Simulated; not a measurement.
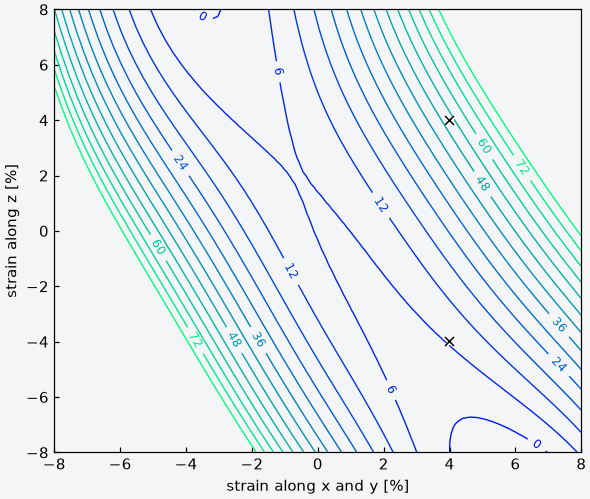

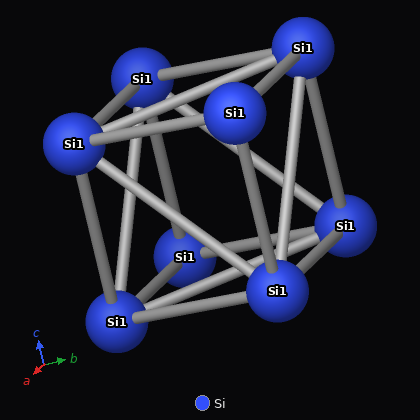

Energy landscape of Si (Fm-3m, No. 225; 1 atom in the cell). 
- The cell is strained homogeneously, by one strain along x and y and another along z, with fractional coordinates fixed (x, y and z along the cube axes).
- The first coordinate is: strain along x and y; the second: strain along z.
- The scan uses a 5 × 5 grid. At 2 points there is no value.
- Points are written as (first, second).
- Energies: meV/atom, counted from the lowest grid point.
- The reference cell is the one listed in the database, not relaxed at this level.
- The calculation used DFT PBEsol, scalar-relativistic, plane waves, PAW. Settings: cutoff 420 eV, k-mesh 22×22×22, gaussian smearing 0.15 eV, no spin polarisation.

In the figure: contour lines labelled in meV/atom (none above 78), crosses at grid points without a value. Between grid points the surface is interpolated. The second picture is the structure at the lowest point

What does the map say about the system?

The lowest grid point is at (4 %, −8 %). It lies at the edge of the scanned range, so the true minimum may lie outside. Some other grid points that lie below all their computed neighbours, which need not make them true minima: (0 %, 0 %) (6 meV/atom higher). The energy also falls towards the edge at (−4 %, 8 %) (0.5 meV/atom above the lowest), where a further well may lie outside the range. The highest grid point, (−8 %, −8 %), lies 329 meV/atom above the lowest.
